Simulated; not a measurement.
# Fermi surface of ZrCu (Pm-3m)

The calculation's input:

```yaml
crystal:
  lattice:
    - [3.25266425, 0.0, 0.0]
    - [0.0, 3.25266425, 0.0]
    - [0.0, 0.0, 3.25266425]
  atoms:
    - { symbol: Zr, position: [0.5, 0.5, 0.5] }
    - { symbol: Cu, position: [0.0, 0.0, 0.0] }
basis:
  ecutwfc: 500
kpoints:
  mp_grid: { grid: [12, 12, 12] }
hamiltonian:
  xc: r2scan
scf:
  occupations: { method: gaussian, width: 0.05 }
output:
  forces: true
  eigenvalues: true
  eigenstates:
    nscf_kmesh: { grid: [34, 34, 34] }
    top_band: c6
    de_dk: true
    localisation: true
  stress: true
checkpoint:
  write: ck
  compress: false
  write_wavefunctions: false
  write_every: 100000
```

Launched as:

```sh
dft run input.yaml --threads 1 --pin off --max-ram 3072MiB --backend cpu --events-out ev --progress --plain --runs-dir out
```

All numbers here come from an electronic-structure code, DFT r2SCAN, scalar-relativistic, plane waves, PAW; levels and slopes on a dense k mesh at the converged density. No spin polarisation. k mesh for the levels: 34×34×34. Unrelaxed database geometry. The cell comes from a database of computed structures, not from a measurement.

## 1. The sheets

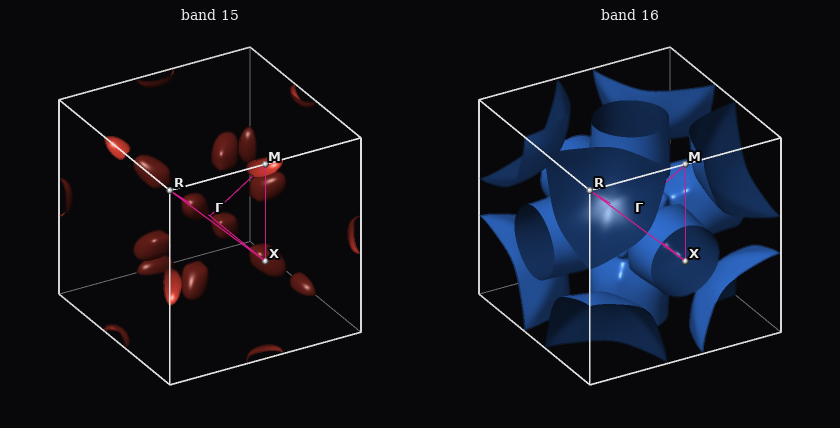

The figure shows the computed Fermi surface of this crystal. Each panel holds one band. The brighter face of a sheet looks towards empty states.

**What does each sheet look like, and where are the electron and hole pockets?**

Two bands cross the Fermi level; this is a three-dimensional metal.

Band 15: three hole pockets centred at M (each 0.16 % of the zone) and eight hole pockets on the Γ–R line (each 0.16 % of the zone).
Band 16: one electron pocket centred at R (31 % of the zone) and a sheet that is open in all directions, neither an electron nor a hole pocket (the band is filled at Γ, R and X and empty at M).
A pocket cut by a face of the zone is counted once with the part on the opposite face.
The shape of the surface of band 16 changes its kind within 0.04 eV of this level, so small parts may appear, vanish, join or separate.

## 2. Weight on the atoms

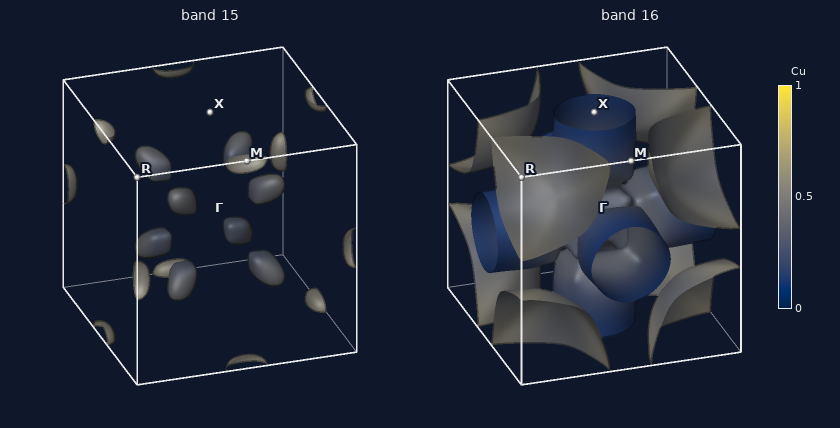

Fermi surface of this crystal, coloured by the weight of the states on Cu (Voronoi cells).

**On which elements do the states at the Fermi level lie?**

Band 15: Zr (61 %) and Cu (39 %). Band 16: Zr (65 %) and Cu (35 %).

## 3. Cuts and bands

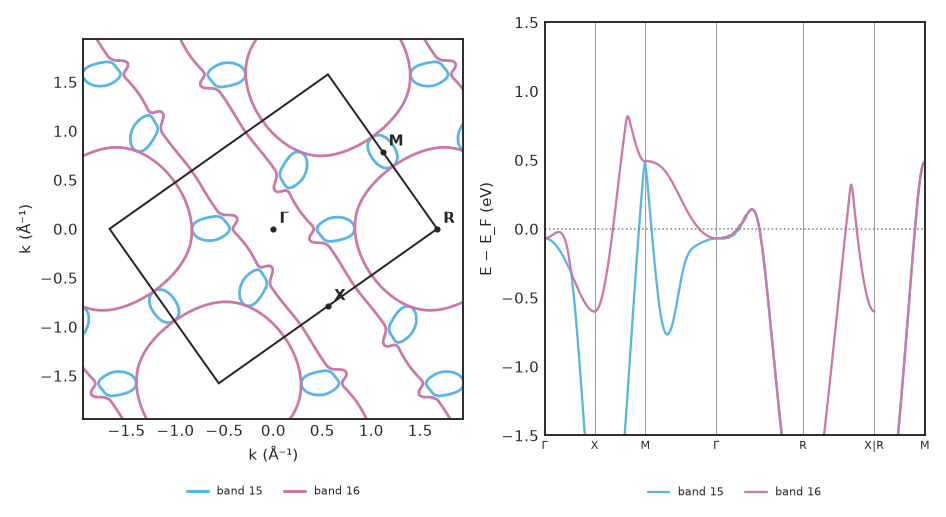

This crystal: cut through the Fermi surface in the plane through Γ, R and M, and the bands that cross the Fermi level.

**Give each band's level at the labelled points, in eV from the Fermi level.**

```
   band      Γ      R      M      X
band 15  −0.07  below  +0.49  below
band 16  −0.07  below  +0.49  −0.60
```

Negative values are filled states; "above" and "below" lie outside the plotted window.

## 4. Speeds

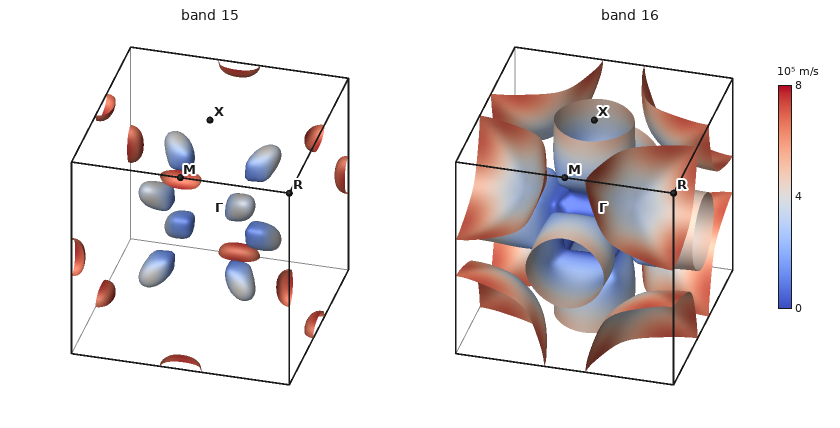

Fermi surface of this crystal, coloured by the Fermi speed.

**How fast are the electrons on each sheet?**

Band 15: 1.4 to 7.5 × 10⁵ m/s over most of the sheet, 3.0 × 10⁵ m/s on average over states. Band 16: 0.66 to 6.8 × 10⁵ m/s over most of the sheet, 2.7 × 10⁵ m/s on average over states.

**Which of these bands adds most to the density of states at the Fermi level?**

Band 16, with 2.8 of 3.2 states/eV per cell.

Spin-orbit coupling is left out; with Zr it can split, shift or remove sheets. Necks and pockets thinner than about two mesh steps aren't resolved, so separate pockets may in truth be joined.

Cost: 44 s on 1 thread of Intel(R) Xeon(R) Platinum 8375C CPU @ 2.90GHz (Ice Lake), on a shared host, peak memory 0.84 GiB.
